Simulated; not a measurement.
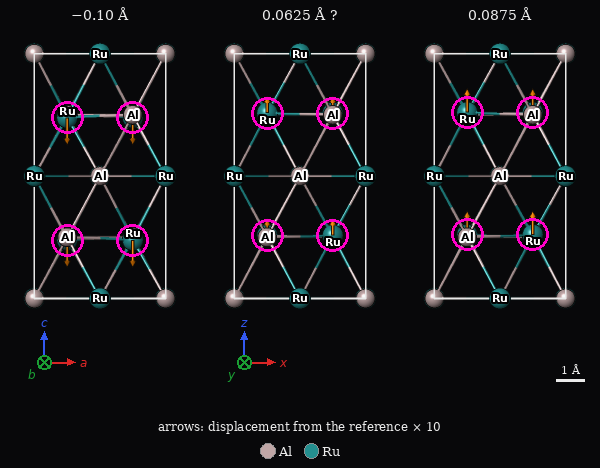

A scan of a crystal of Al2Ru (Fddd): a Ru atom (one in each cell of 6 atoms) is moved along Cartesian [0 0 1], all else fixed. The picture is a ball-and-stick view of the conventional cell (4 times the calculation's cell), seen along the b axis. The ringed atoms are those of the scanned coordinate. Orange arrows: displacements from the reference. Lengths and directions refer to the drawn axes.

Method: DFT PBEsol, scalar-relativistic, plane waves, PAW. (plane-wave cutoff 420 eV; k-point mesh 10 × 10 × 10; occupations gaussian; smearing width 0.03 eV; no spin polarisation). Energies (free energies at the smearing named) are counted from the relaxed crystal.

| displacement (Å) | E − E(ref) (meV/cell) |
| --- | --- |
| −0.1000 | 80.6 |
| −0.0500 | 20.1 |
| 0.0000 | 0.0 |
| 0.0250 | 5.0 |
| 0.0625 | ? |
| 0.0750 | 45.3 |
| 0.0875 | 61.6 |

**Fill in the missing row.**

A straight line between the two neighbours gives 35.2 meV/cell. A cubic through the four nearest rows (0.0000, 0.0250, 0.0750, 0.0875) gives, with Lagrange weights, (−0.0714)(0.0) + (0.2500)(5.0) + (1.2500)(45.3) + (−0.4286)(61.6) = 31.5 meV/cell. The calculation gives 31.4 meV/cell, so the cubic is 0.1 meV/cell too high and the straight line 3.8 meV/cell too high, as the curve bends upwards here.

The whole profile:

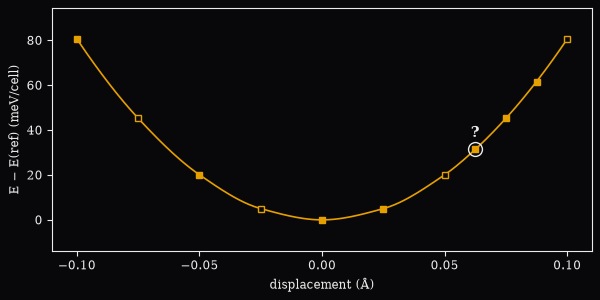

Cost: 7 of the runs behind this (PBEsol single point; inputs of 6 atoms) took 17 to 50 s of wall time each (median 50 s), on one thread of Arm Neoverse V2. Launch command: `dft run input.yaml --threads 1 --pin off --max-ram 2560MiB --backend cpu --events-out ev --progress --plain --runs-dir out`. The hosts were shared with other jobs. The program was a development build.
